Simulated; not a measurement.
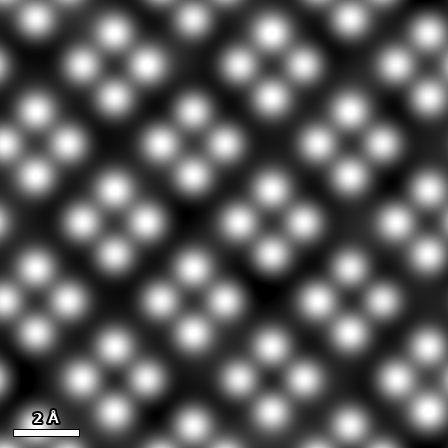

HAADF-like image of Ge (Ia-3, No. 206) along [001]. Simulation: incoherent imaging, intensity Z^1.7 per atom, probe width 0.89 Å, thin sample. The display is stretched by a gamma of 0.8; percentages refer to the linear signal. The speckle of an amorphous layer was added. Atomic positions: the end point of a relaxation with the program, DFT PBEsol, scalar-relativistic, plane waves, PAW.

**Interpret the image.**

The columns repeat on a square net with a repeat of 3.47 Å (plane group p4mm). All columns are alike (Ge). The shortest distance between visible columns is 1.42 Å in projection. Along the beam the structure repeats every 6.94 Å (by the cell; the image doesn't show it).

Run time: the PBEsol cell relaxation behind this (8 atoms in its input) took 88 s on one thread (processor not recorded). The program was a development build.
